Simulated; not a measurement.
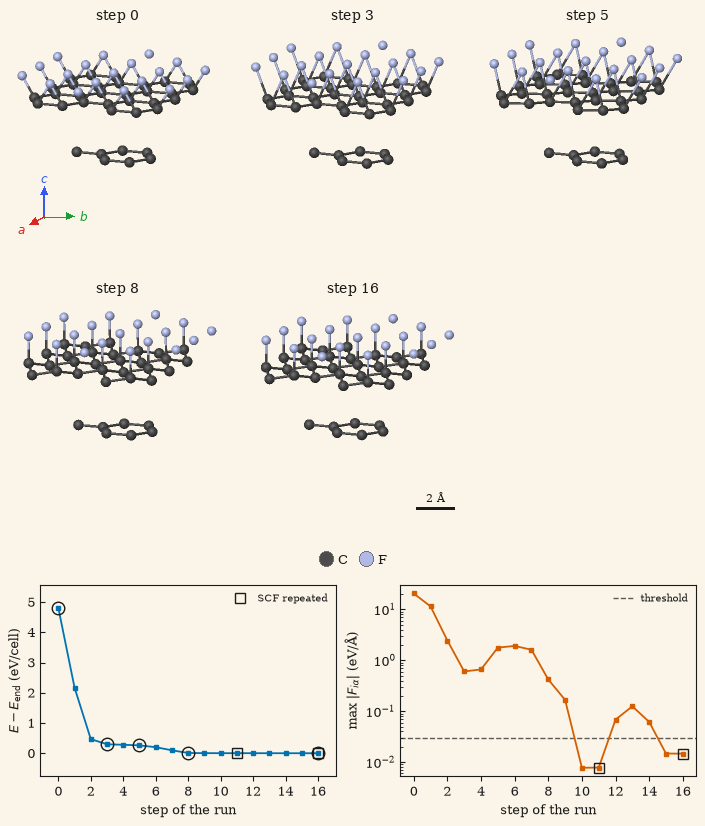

Frames of a constrained relaxation of a slab of composition C8F (cut from the P6_3/mmc phase), marked on the history of the run. A ball-and-stick model of the atoms within 5.0 Å of the atom that moves most (axes of the 2 × 3 repeat of the cell, outlined in the plane, without the vacuum), seen slightly off an axis.

Case: F put at a bridge C-C site. The slab is the (0 0 1) face of C with F on it. 4 atoms are held fixed.

Level of theory: DFT PBE+D3(BJ), scalar-relativistic, plane waves, PAW. (plane-wave cutoff 420 eV; k-point mesh 12 × 12 × 1; occupations gaussian; smearing width 0.1 eV; no spin polarisation; dipole correction; atoms relaxed in a fixed cell; force threshold 0.03 eV/Å; at most 70 steps)

Q: What happens along the run?

A: The F atom moves most: 0.72 Å at 46° to the normal (+c side). By element the largest moves are F 0.72 Å, C 0.25 Å. The cell stays as it was. Near-neighbour distances that change, for instance: C–F 1.344 → 2.292 Å, C–F 1.344 → 1.478 Å, C–C 1.423 → 1.458 Å. Near contacts open, among them: C–F (1.34 → 2.29 Å). Among the angles between lasting bonds that change: C–C–F 58.0° → 102.6°, C–C–C 120.0° → 115.4°, C–C–F 105.4° → 102.6°. The energy falls by 4.803 eV per cell of the calculation in 14 accepted moves (16 points after the start). Largest force component: 20 eV/Å at the start, 0.015 eV/Å at the end. 2 steps only repeated the SCF at the same geometry. The forces were under the threshold at step 10 (counted from 0), but the run went on from there. The run may lie on a higher electronic state than the lowest, so the end point isn't shown to be the ground-state structure. From step 0 to 3: the F atom moves most (0.47 Å), energy −4.507 eV per cell of the calculation. From step 3 to 5: the F atom moves most (0.28 Å), energy −36.7 meV per cell of the calculation. From step 5 to 8: a C atom moves most (0.32 Å), energy −0.252 eV per cell of the calculation. From step 8 to 16: C and F atoms move most (0.26 Å), energy −8.0 meV per cell of the calculation.

| step | E − E(0), meV/atom | largest force component, eV/Å | note |
| --- | --- | --- | --- |
| 0 | 0.00 | 20.4860 |  |
| 1 | -292.82 | 11.3943 |  |
| 2 | -481.79 | 2.4428 |  |
| 3 | -500.74 | 0.6037 |  |
| 4 | -502.64 | 0.6598 |  |
| 5 | -504.82 | 1.7703 |  |
| 6 | -511.45 | 1.9134 |  |
| 7 | -522.92 | 1.6083 |  |
| 8 | -532.79 | 0.4194 |  |
| 9 | -533.32 | 0.1670 |  |
| 10 | -533.47 | 0.0078 |  |
| 11 | -533.47 | 0.0078 | same geometry, SCF repeated |
| 12 | -533.54 | 0.0685 |  |
| 13 | -533.61 | 0.1247 |  |
| 14 | -533.66 | 0.0617 |  |
| 15 | -533.68 | 0.0148 |  |
| 16 | -533.68 | 0.0147 | same geometry, SCF repeated |

Limits of the set-up: the cell has an odd number of electrons but was run without spin polarisation; the periodic images lie only 2.5 Å apart, so the values are limited by the cell's size.

Timing: the PBE+D3(BJ) relaxation behind this (9 atoms in its input) needed 3.5 min (wall time) on 2 threads of Arm Neoverse V2, with a peak memory of 0.47 GiB. The command was `dft run input.yaml --threads 2 --pin off --max-ram 5120MiB --backend cpu --events-out ev --progress --plain --runs-dir out`. The host was shared with other jobs. The program was a development build.
